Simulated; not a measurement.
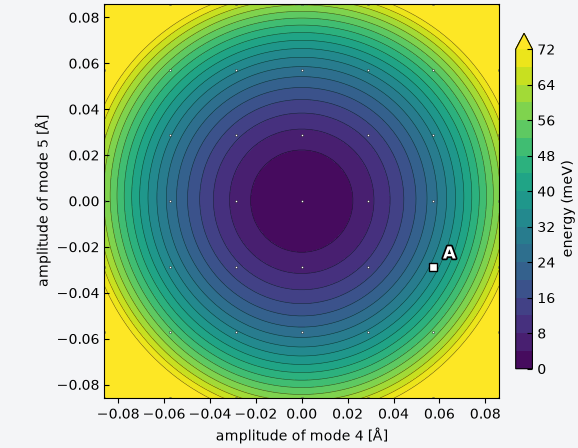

AlN (P6_3mc, No. 186; 4 atoms in the cell). 
- The energy is mapped over two normal modes frozen in (zone-centre modes of the 4-atom cell of this scan).
- Coordinates scanned: (1) amplitude of mode 4 (239 cm⁻¹), largest displacement; (2) amplitude of mode 5 (239 cm⁻¹), largest displacement.
- Nothing is relaxed (the cell and all other modes fixed).
- Grid: 7 × 7 points; 28 points were computed and 21 follow by symmetry.
- Points are written as (first, second).
- Energies: meV per cell, counted from the lowest grid point.
- Theory: DFT LDA, scalar-relativistic, plane waves, PAW. Settings: cutoff 520 eV, k-mesh 9×9×6 in the order of the run's cell vectors, gaussian smearing 0.05 eV, no spin polarisation.

The picture shows filled contours, dots at the grid points, one colour for all values above the top of the scale, the point A. Between grid points the surface is interpolated.

Q: Is A at rest? If not, where is it pushed?

A: A, at (0.057 Å, −0.029 Å), is not a stationary point. The computed force is 940 meV for each Å towards smaller values of the first coordinate and 480 meV for each Å towards larger values of the second coordinate.

PAW datasets: the set soft_1.

Cost: the run behind this (4 atoms in its input) took 6.9 min on one thread of Arm Neoverse N1. Command: `dft run input.yaml --threads 1 --pin off --max-ram 2048MiB --backend cpu --events-out ev --progress --plain --runs-dir out`. The host was shared with other jobs. The program was a development build.
